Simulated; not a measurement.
In2Ga2AsP3 (space group Cmm2, No. 35). Coordinates: the geometry relaxed with DFT PBEsol, scalar-relativistic, plane waves, PAW.

```cif
data_structure
_symmetry_space_group_name_H-M 'Cmm2'
_symmetry_Int_Tables_number 35
_cell_length_a 8.0374
_cell_length_b 8.0687
_cell_length_c 5.7441
_cell_angle_alpha 90.000
_cell_angle_beta 90.000
_cell_angle_gamma 90.000
_cell_volume 372.51
loop_
_atom_site_label
_atom_site_type_symbol
_atom_site_symmetry_multiplicity
_atom_site_Wyckoff_symbol
_atom_site_fract_x
_atom_site_fract_y
_atom_site_fract_z
_atom_site_occupancy
In1 In 4 d 0.74639 0.00000 0.50457 1
Ga1 Ga 4 e 0.50000 0.24511 0.99627 1
As1 As 2 a 0.00000 0.00000 0.22844 1
P1 P 2 b 0.50000 0.00000 0.22897 1
P2 P 4 c 0.75000 0.75000 0.77046 1
```

Describe how the polyhedra about Ga are linked (bonds: As–Ga below 2.8 Å and Ga–P below 2.7 Å).

Ga: GaP3As tetrahedron, sharing corners with four neighbours.

They form layers of corner-sharing tetrahedra parallel to (001). Their corner atoms also have In as close neighbours (those links are not drawn).

Centre to centre across a shared corner: 3.96 to 4.11 Å.

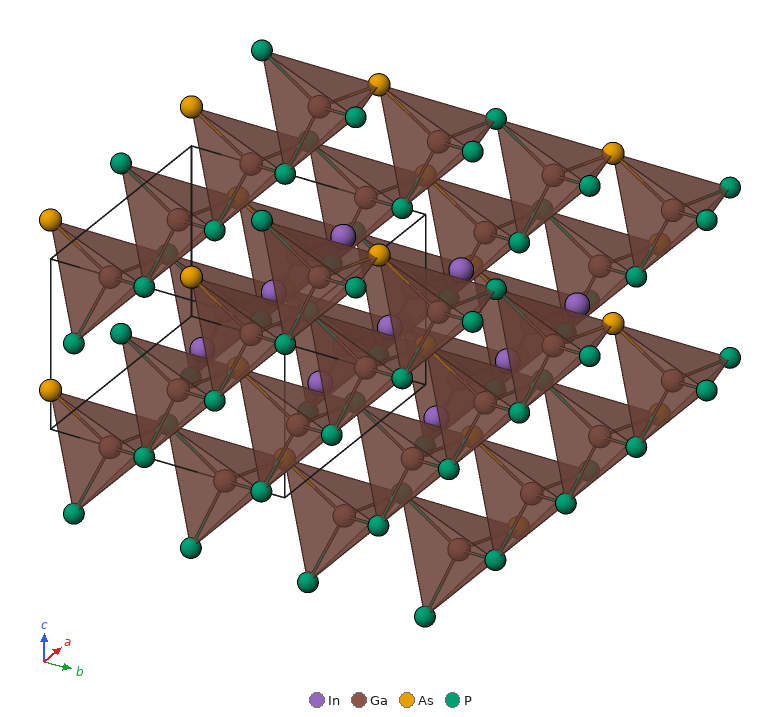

Polyhedra are drawn about Ga (bonds: As–Ga below 2.8 Å and Ga–P below 2.7 Å); other atoms are plain spheres.

The PBEsol cell relaxation behind this (8 atoms in its input) took 5.5 min of wall time on one thread of Arm Neoverse V1, with a peak memory of 0.65 GiB. Command: `dft run input.yaml --threads 1 --pin off --max-ram 2560MiB --backend cpu --events-out ev --progress --plain --runs-dir out`. The host was shared, so the time is rough. The program was a development build.
